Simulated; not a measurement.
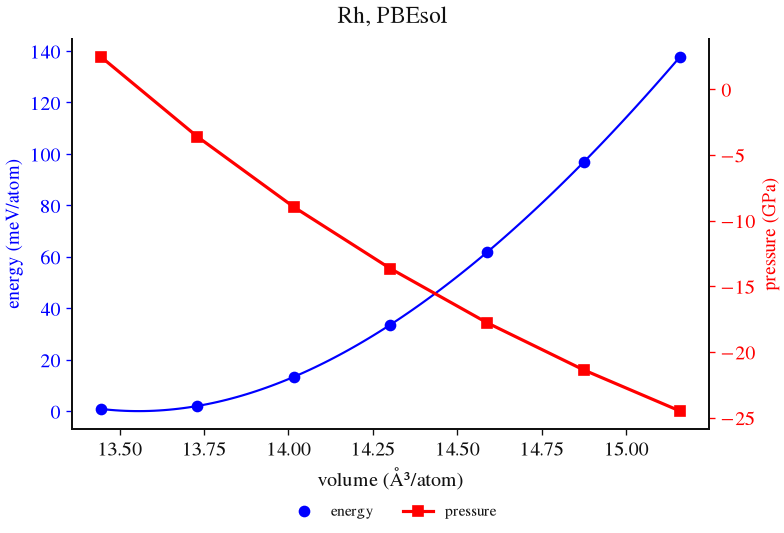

Plotted: energy and pressure against volume for Rh, space group P6_3/mmc (No. 194).

Cell as given: a = 2.731 Å, b = 2.731 Å, c = 4.428 Å, α = 90.00°, β = 90.00°, γ = 120.00°; 2 atoms.

Calculation: plane-wave DFT, no spin polarisation; energies at scaled volumes of the given cell, shape and fractions fixed, counted from the fit's minimum, third-order Birch-Murnaghan fit. Level: PBEsol.

- k mesh: 11×11×6
- occupations: Fermi–Dirac
- smearing width: 0.05 eV
- potentials: built-in PAW
- wave cutoff: 420 eV
- density cutoff: 1680 eV

Question: What equilibrium volume and bulk modulus follow from the curve?

Answer: A third-order Birch–Murnaghan fit gives V0 = 13.56 Å³/atom, B0 = 293 GPa and B′ = 5.2.

Question: What does the pressure do across the range?

Answer: It falls from 2.48 GPa at volume 13.44 Å³/atom to −24.51 GPa at 15.16 Å³/atom, and changes sign near 13.56 Å³/atom.

Limits of the calculation: the atomic fractions, and in a volume scan the shape, are frozen while scaling, which makes layered, chain and framework solids too stiff.

Timing: a run of the PBEsol equation of state behind this (2 atoms in its input) needed 14 s of wall time on one thread of Intel Xeon at 2.3 GHz. The host was shared with other jobs. The program was a development build.
